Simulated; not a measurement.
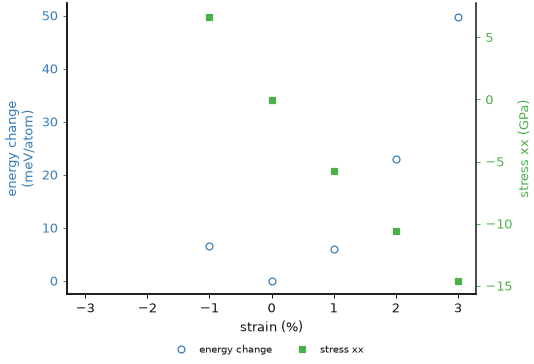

Plotted: energy change and stress xx against strain for MnNi₃, space group Pm-3m (No. 221).

Cell as given: a = 3.504 Å, b = 3.504 Å, c = 3.504 Å, α = 90.00°, β = 90.00°, γ = 90.00°; 4 atoms.

Calculation: energy, stress and cell of a relaxed crystal along a series of strains, atoms and what the cell freedom names relaxed within the symmetry; stress is positive in compression; plane waves with PAW datasets, Γ-centred k mesh; energies extrapolated to zero smearing. Level: PBEsol, collinear spin. The state reached is ferromagnetic.

```
       setting                          value
   wave cutoff                         420 eV
        k mesh                       16×16×16
   occupations                       Gaussian
smearing width                         0.1 eV
   strain kind                      isotropic
  cell freedom  cell held, all vectors scaled
```

The stress yy equals the stress xx; the stress zz equals the stress xx.

The points at strain −3 % and −2 % are left out of the plot. What values does the calculation give there?

| strain (%) | energy change (meV/atom) | stress xx (GPa) |
| --- | --- | --- |
| −3 | 63.71 | 23.52 |
| −2 | 27.30 | 14.47 |

Timing: 7 timed runs behind this (PBEsol single point; inputs of 4 atoms) needed 23 to 28 s of wall time each (median 24 s), on one thread of AMD EPYC 9R45 (Zen 5). Launch command: `dft run input.yaml --threads 1 --pin off --max-ram 2560MiB --backend cpu --events-out ev --progress --plain --runs-dir out`. The hosts were shared, and the program was a development build.
